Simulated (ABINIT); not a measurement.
Run report: Sn, positron calculation (part 2 of 2)

Sn (Im-3m, 1 atom in the cell); Kohn-Sham DFT of a periodic cell, LDA, JTH PAW LDA v2.0, no spin polarisation (ABINIT 10.8.3); cutoff 435.38 eV, 7×7×7 k-mesh, fermi-dirac of 0.2 eV. The structure derives from a Materials Project entry.

Geometry of the input (Å; fractional positions):
```
-1.8947  1.8947  1.8947
1.8947  -1.8947  1.8947
1.8947  1.8947  -1.8947
Sn 0.0000  0.0000  0.0000
```

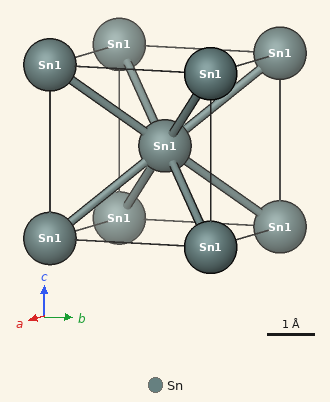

*The input geometry (ball-and-stick view of the cell 2 times as large as that of the calculation, set on its symmetry axes, seen slightly off an axis; atoms are numbered from 1 in the order of the input). An atom can appear more than once, as a periodic image.*

Output, continued:
```
 cartesian forces (hartree/bohr) at end:
    1     -0.00000000000000    -0.00000000000000    -0.00000000000000
 frms,max,avg= 0.0000000E+00 0.0000000E+00   0.000E+00  0.000E+00  0.000E+00 h/b

 cartesian forces (eV/Angstrom) at end:
    1     -0.00000000000000    -0.00000000000000    -0.00000000000000
 frms,max,avg= 0.0000000E+00 0.0000000E+00   0.000E+00  0.000E+00  0.000E+00 e/A
 length scales=  1.889726125908  1.889726125908  1.889726125908 bohr
              =  1.000000000000  1.000000000000  1.000000000000 angstroms
 Fermi (or HOMO) energy (hartree) =   0.23722   Average Vxc (hartree)=  -0.38568
 Eigenvalues (hartree) for nkpt=  20  k points:
 kpt#   1, nband= 11, wtk=  0.00292, kpt=  0.0000  0.0000  0.0000 (reduced coord)
  -0.55327   -0.55327   -0.55327   -0.54815   -0.54815   -0.17533    0.52015    0.52015
   0.52015    0.68597    0.68645
      occupation numbers for kpt#   1
   2.00000    2.00000    2.00000    2.00000    2.00000    2.00000    0.00000    0.00000
   0.00000    0.00000    0.00000
 prteigrs : prtvol=0 or 1, do not print more k-points.

--- !EnergyTerms
iteration_state     : {dtset: 1, }
comment             : Components of total free energy in Hartree
kinetic             :  1.17788570648142E+01
hartree             :  2.37586191536886E+01
xc                  : -6.83388602159301E+00
Ewald energy        : -4.98055473332226E+01
psp_core            :  1.88127627514965E+00
local_psp           : -6.65575318186921E+01
PAW spherical_terms :  1.59129754314673E+01
internal            : -6.98652372483879E+01
'-kT*entropy'       : -2.50604382929706E-03
total_energy        : -6.98677432922172E+01
total_energy_eV     : -1.90119814885957E+03
...

--- !EnergyTermsDC
iteration_state     : {dtset: 1, }
comment             : '"Double-counting" decomposition of free energy'
band_energy         : -5.24165633758027E+00
Ewald energy        : -4.98055473332226E+01
psp_core            :  1.88127627514965E+00
xc_dc               : -2.59762811073598E+01
PAW spherical_terms :  9.27696842016405E+00
internal            : -6.98652400828490E+01
'-kT*entropy'       : -2.50604382929706E-03
total_energy_dc     : -6.98677461266783E+01
total_energy_dc_eV  : -1.90119822598918E+03
...

--- !EnergyTermsWithPAWCore
iteration_state     : {dtset: 1, }
comment             : 'Components of total free energy, including PAW core contributions'
Total energy        : -6.17202597044389E+03
Total energy DC     : -6.17202597327835E+03
Total energy (eV)   : -1.67949382601974E+05
Total energy DC (eV): -1.67949382679104E+05
...

 Cartesian components of stress tensor (hartree/bohr^3)
  sigma(1 1)=  1.33235560E-04  sigma(3 2)=  0.00000000E+00
  sigma(2 2)=  1.33235560E-04  sigma(3 1)=  0.00000000E+00
  sigma(3 3)=  1.33235560E-04  sigma(2 1)=  0.00000000E+00

-Cartesian components of stress tensor (GPa)         [Pressure= -3.9199E+00 GPa]
- sigma(1 1)=  3.91992551E+00  sigma(3 2)=  0.00000000E+00
- sigma(2 2)=  3.91992551E+00  sigma(3 1)=  0.00000000E+00
- sigma(3 3)=  3.91992551E+00  sigma(2 1)=  0.00000000E+00

================================================================================
== DATASET  2 ==================================================================

--- !DatasetInfo
iteration_state: {dtset: 2, }
dimensions: {natom: 1, nkpt: 1, mband: 1, nsppol: 1, nspinor: 1, nspden: 1, mpw: 278, }
cutoff_energies: {ecut:  16.0, pawecutdg:  32.0, }
electrons: {nelect:   1.00000000E+00, charge:   0.00000000E+00, occopt:   2.00000000E+00, tsmear:   1.00000000E-02, }
meta: {optdriver: 0, ionmov: 0, optcell: 0, iscf: 17, paral_kgb: 0, }
...

 mkfilename : getden/=0, take file _DEN from output of DATASET   1.

 Exchange-correlation functional for the present dataset will be:
  LDA: Perdew-Wang 92 LSD fit to Ceperley-Alder data - ixc=7
  J.P.Perdew and Y.Wang, PRB 45, 13244 (1992)

 Real(R)+Recip(G) space primitive vectors, cartesian coordinates (Bohr,Bohr^-1):
 R(1)= -3.5803730  3.5803730  3.5803730  G(1)=  0.0000000  0.1396503  0.1396503
 R(2)=  3.5803730 -3.5803730  3.5803730  G(2)=  0.1396503  0.0000000  0.1396503
 R(3)=  3.5803730  3.5803730 -3.5803730  G(3)=  0.1396503  0.1396503  0.0000000
 Unit cell volume ucvol=  1.8358823E+02 bohr^3
 Angles (23,13,12)=  1.09471221E+02  1.09471221E+02  1.09471221E+02 degrees

 Coarse grid specifications (used for wave-functions):

 getcut: wavevector=  0.0000  0.0000  0.0000  ngfft=  24  24  24
         ecut(hartree)=     16.000   => boxcut(ratio)=   2.14930

 Fine grid specifications (used for densities):

 getcut: wavevector=  0.0000  0.0000  0.0000  ngfft=  32  32  32
         ecut(hartree)=     32.000   => boxcut(ratio)=   2.02836

--- Pseudopotential description ------------------------------------------------
- pspini: atom type   1  psp file is ./Sn.LDA_PW-JTH.xml
 Pseudopotential format is: paw10
 basis_size (lnmax)=  6 (lmn_size= 18), orbitals=   0   0   1   1   2   2
 Spheres core radius: rc_sph= 2.51086398
 Shapefunction is BESSEL type: shapef(r,l)=aa(1,l)*jl(q(1,l)*r)+aa(2,l)*jl(q(2,l)*r)
 Radius for shape functions =  1.40702157
 Compensation charge density is not taken into account in XC energy/potential

--------------------------------------------------------------------------------

================================================================================

--- !BeginCycle
iteration_state: {dtset: 2, }
solver: {iscf: 17, nstep: 80, nline: 10, wfoptalg: 10, }
tolerances: {toldfe: 1.00E-07, }
...

     iter   Etot(hartree)      deltaE(h)  residm     nres2
 ETOT  1  -69.880084594508    -6.988E+01 3.823E-01 3.066E-01
 ETOT  2  -70.286356427417    -4.063E-01 6.953E-06 9.726E-02
 ETOT  3  -70.286356684846    -2.574E-07 3.819E-14 2.869E-02
 ETOT  4  -70.286355185651     1.499E-06 4.715E-18 2.759E-04
 ETOT  5  -70.286356001529    -8.159E-07 1.053E-19 1.895E-06
 ETOT  6  -70.286355939122     6.241E-08 2.647E-21 1.013E-08
 ETOT  7  -70.286355954271    -1.515E-08 1.766E-21 4.449E-10

 At SCF step    7, etot is converged :
  for the second time, diff in etot=  1.515E-08 < toldfe=  1.000E-07

--- !ResultsGS
iteration_state: {dtset: 2, }
comment   : Summary of ground state results
lattice_vectors:
- [ -3.5803730,   3.5803730,   3.5803730, ]
- [  3.5803730,  -3.5803730,   3.5803730, ]
- [  3.5803730,   3.5803730,  -3.5803730, ]
lattice_lengths: [   6.20139,    6.20139,    6.20139, ]
lattice_angles: [109.471, 109.471, 109.471, ] # degrees, (23, 13, 12)
lattice_volume:   1.8358823E+02
convergence: {deltae: -1.515E-08, res2:  4.449E-10, residm:  1.766E-21, diffor:  0.000E+00, }
etotal    :  -7.02863560E+01
entropy   :   0.00000000E+00
fermie    :  -4.18621712E-01
cartesian_stress_tensor: null
pressure_GPa: null
xred      :
- [  0.0000E+00,   0.0000E+00,   0.0000E+00, Sn]
cartesian_forces: null
force_length_stats: {min: null, max: null, mean: null, }
...

 Integrated electronic density in atomic spheres:
 ------------------------------------------------
 Atom  Sphere_radius  Integrated_density
    1        2.51086          0.14107524

--------------------------------------------------------------------------------
 Results for electron-positron annihilation:

2 computations of positron lifetime have been performed (with different enhancement factors).

########## Lifetime computation 1

 # Zero-positron density limit of Arponen and Pajanne provided by Boronski & Nieminen
   + GGA corrections
   Ref.: Boronski and R.M. Nieminen, Phys. Rev. B 34, 3820 (1986)
         B. Barbiellini, M.J. Puska, T. Torsti and R.M.Nieminen, Phys. Rev. B 51, 7341 (1995)
 # Enhancement factor of Boronski & Nieminen
   Ref.: Boronski and R.M. Nieminen, Phys. Rev. B 34, 3820 (1986)

 Positron lifetime                         (ps)   =  2.32727366E+02
 Positron lifetime with IPM for core elec. (ps)   =  2.31816374E+02
 Annihilation rate                         (ns-1) =  4.29687327E+00
 Annihilation rate with IPM for core elec. (ns-1) =  4.31375913E+00

 Annihilation rate core/valence decomposition:
   Core    contribution to ann.rate          (ns-1) =  9.17601131E-02
   Valence contribution to ann.rate          (ns-1) =  4.20511316E+00
   Core    contribution to ann.rate with IPM (ns-1) =  8.94893507E-02
   Valence contribution to ann.rate with IPM (ns-1) =  4.22426978E+00

 Annihilation rate PAW decomposition:
   Plane-wave contribution to ann.rate          (ns-1) =  4.26974504E+00
   Plane-wave valence contribution to ann.rate  (ns-1) =  4.12688607E+00
   On-site core contribution to ann.rate        (ns-1) = -5.10988603E-02
   On-site valence contribution to ann.rate     (ns-1) =  7.82270909E-02
   Plane-wave contribution to ann.rate with IPM (ns-1) =  4.21129782E+00
   Plane-wave core contrb. to ann.rate with IPM (ns-1) =  6.79909303E-02

########## Lifetime computation 2

 # Zero-positron density limit of Arponen and Pajanne provided by Boronski & Nieminen
   + GGA corrections
   Ref.: Boronski and R.M. Nieminen, Phys. Rev. B 34, 3820 (1986)
         B. Barbiellini, M.J. Puska, T. Torsti and R.M.Nieminen, Phys. Rev. B 51, 7341 (1995)
 # Enhancement factor of Boronski & Nieminen IN THE RPA LIMIT
   Ref.: Boronski and R.M. Nieminen, Phys. Rev. B 34, 3820 (1986)

 Positron lifetime                         (ps)   =  2.01816702E+02
 Positron lifetime with IPM for core elec. (ps)   =  2.01123621E+02
 Annihilation rate                         (ns-1) =  4.95499128E+00
 Annihilation rate with IPM for core elec. (ns-1) =  4.97206641E+00

 Annihilation rate core/valence decomposition:
   Core    contribution to ann.rate          (ns-1) =  9.22989524E-02
   Valence contribution to ann.rate          (ns-1) =  4.86269233E+00
   Core    contribution to ann.rate with IPM (ns-1) =  8.94893507E-02
   Valence contribution to ann.rate with IPM (ns-1) =  4.88257706E+00

 Annihilation rate PAW decomposition:
   Plane-wave contribution to ann.rate          (ns-1) =  4.92875576E+00
   Plane-wave valence contribution to ann.rate  (ns-1) =  4.78493529E+00
   On-site core contribution to ann.rate        (ns-1) = -5.15215124E-02
   On-site valence contribution to ann.rate     (ns-1) =  7.77570348E-02
   Plane-wave contribution to ann.rate with IPM (ns-1) =  4.87047939E+00
   Plane-wave core contrb. to ann.rate with IPM (ns-1) =  6.79909303E-02

      (*) IPM=Independent particle Model

================================================================================

 ----iterations are completed or convergence reached----

 Mean square residual over all n,k,spin=   17.663E-22; max=  17.663E-22
 reduced coordinates (array xred) for    1 atoms
       0.000000000000      0.000000000000      0.000000000000
 rms dE/dt=  0.0000E+00; max dE/dt=  0.0000E+00; dE/dt below (all hartree)
    1       0.000000000000      0.000000000000      0.000000000000

 cartesian coordinates (angstrom) at end:
    1      0.00000000000000     0.00000000000000     0.00000000000000
 length scales=  1.889726125908  1.889726125908  1.889726125908 bohr
              =  1.000000000000  1.000000000000  1.000000000000 angstroms
 Fermi (or HOMO) energy (hartree) =  -0.41862   Average Vxc (hartree)=  -0.30379
 Eigenvalues (hartree) for nkpt=   1  k points:
 kpt#   1, nband=  1, wtk=  1.00000, kpt=  0.0000  0.0000  0.0000 (reduced coord)
  -0.41862

--- !EnergyTerms
iteration_state     : {dtset: 2, }
comment             : Components of total free energy in Hartree
kinetic             :  8.28738881468528E-02
local_psp           : -7.97795482284843E-01
PAW spherical_terms :  3.28233038368303E-02
positronic          : -6.82098290301152E-01
electronic          : -6.98677461266782E+01
electron_positron_interaction:  2.63487974249482E-01
total_energy        : -7.02863564427299E+01
total_energy_eV     : -1.91258919298582E+03
...

--- !EnergyTermsDC
iteration_state     : {dtset: 2, }
comment             : '"Double-counting" decomposition of free energy'
band_energy         : -4.18621711688714E-01
PAW spherical_terms :  0.00000000000000E+00
electron_positron_dc: -2.63476090153740E-01
positronic          : -6.82097801842456E-01
electronic          : -6.98677461266782E+01
electron_positron_interaction:  2.63487974249482E-01
total_energy_dc     : -7.02863559542712E+01
total_energy_dc_eV  : -1.91258917969418E+03
...

== END DATASET(S) ==============================================================
================================================================================

 -outvars: echo values of variables after computation  --------
            acell      1.8897261259E+00  1.8897261259E+00  1.8897261259E+00 Bohr
           etotal1    -6.9867746127E+01
           etotal2    -7.0286355954E+01
            fcart1    -0.0000000000E+00 -0.0000000000E+00 -0.0000000000E+00
            fcart2     9.9999999999E+99  9.9999999999E+99  9.9999999999E+99
            rprim     -1.8946518192E+00  1.8946518192E+00  1.8946518192E+00
                       1.8946518192E+00 -1.8946518192E+00  1.8946518192E+00
                       1.8946518192E+00  1.8946518192E+00 -1.8946518192E+00
           strten1     1.3323556005E-04  1.3323556005E-04  1.3323556005E-04
                       0.0000000000E+00  0.0000000000E+00  0.0000000000E+00
           strten2     9.9999999999E+99  9.9999999999E+99  9.9999999999E+99
                       9.9999999999E+99  9.9999999999E+99  9.9999999999E+99
 Calculation completed.
```

Time and hardware: the ABINIT run behind this took 3.5 s (wall time) on one thread of Intel Xeon 6975P-C (Granite Rapids). Launch command: `abinit run.abi > log 2>&1`. The host was shared with other jobs.
